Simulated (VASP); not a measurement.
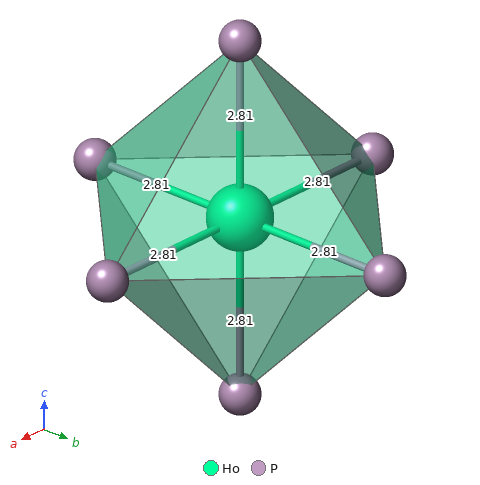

Coordination of Ho in HoP (Fm-3m); bond lengths in Å. The shape measure S (0 to 100) is the computed least-squares distance from an ideal polyhedron; S = 0 means ideal. Source: an entry of the Crystallography Open Database, as set up for an electronic-structure calculation.

**What geometry does the central atom have?**

HoP6: an essentially ideal octahedron (coordination number 6, S = 0.00; next best trigonal prism, S = 16.7).

**Does the central atom sit at the centroid of its ligands?**

Yes, to within 0.01 Å; the site symmetry is m-3m.

Timing: the PBE single point behind this (2 atoms in its input) took 9.6 min of wall time on one MPI rank of Intel Xeon Platinum 8375C (Ice Lake). The host was shared with other jobs, which can slow a run.
